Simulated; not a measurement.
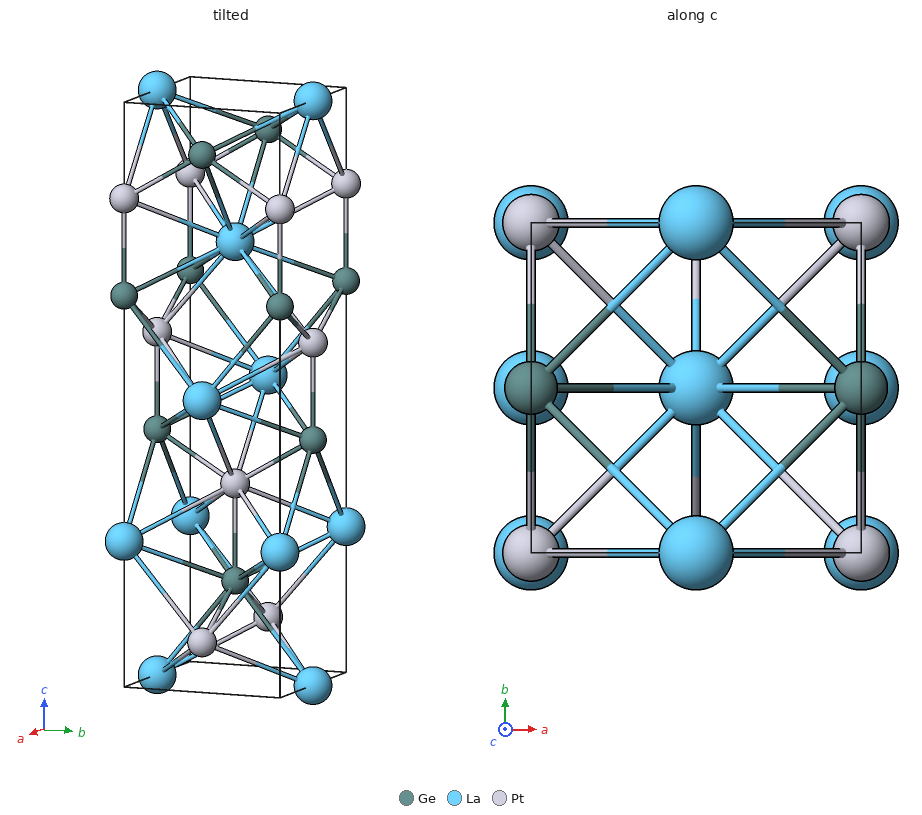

An orthographic ball-and-stick view of the structure, slightly off an axis and along the c axis. One conventional unit cell is framed, with atoms on its boundary repeated. Cell: a = 4.29 Å, b = 4.29 Å, c = 15.03 Å, α = 90.00°, β = 90.00°, γ = 90.00°.

The initial geometry was a structure listed in the Materials Project. Earlier steps of the study, as a rule a relaxation of our own, may have changed the cell and positions, so they can lie some per cent off the listed ones. It went into a calculation with the program.

Question: Explain the picture.

Answer: Its composition is LaGePt. Its lattice is body-centred tetragonal, its space group I4_1md (No. 109). Cell content 4 La, 4 Ge, 4 Pt; Z = 4. About every Ge there are six La and three Pt (about 3.3 Å to La, 2.5 Å to Pt). The coordination shell of La holds six Ge and six Pt (about 3.3 Å to Ge, 3.3 Å to Pt). Each Pt has six La and three Ge (about 3.3 Å to La, 2.5 Å to Ge). The bonds build a three-dimensional framework.

Run with an electronic-structure code, DFT r2SCAN, scalar-relativistic, plane waves, PAW and these settings: E_cut = 500 eV, k-points about 0.21 Å⁻¹ apart, Gaussian smearing of 0.05 eV, no spin polarisation.

Question: Is it conducting or gapped at this level?

Answer: No gap: in this calculation bands cross the Fermi level.

Question: What are the atomic charges by Bader's partition?

Answer: La +1.66 e; Ge -0.33 e; Pt -1.33 e.

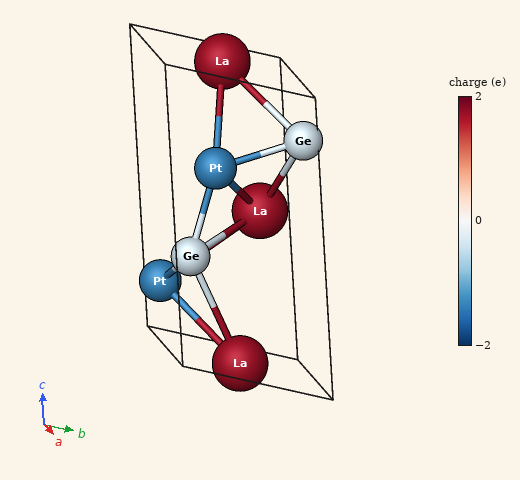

The atoms coloured by those charges. The run's cell of 6 atoms is drawn in a reduced setting, so axes and origin can differ from the first picture.

Question: Can this geometry be taken as optimised?

Answer: Yes. All forces vanish to within 0.01 eV/Å. The pressure is 0.0 GPa, close to zero.

Cost: the r2SCAN single point behind this (6 atoms in its input) took 3.2 min (wall time) on 4 threads of AMD EPYC 7R43 (Zen 3), with a peak memory of 2.6 GiB. Launch command: `dft run input.yaml --threads 4 --pin off --max-ram 7168MiB --backend cpu --events-out ev --progress --plain --runs-dir out`. The host was shared, and the program was a development build.
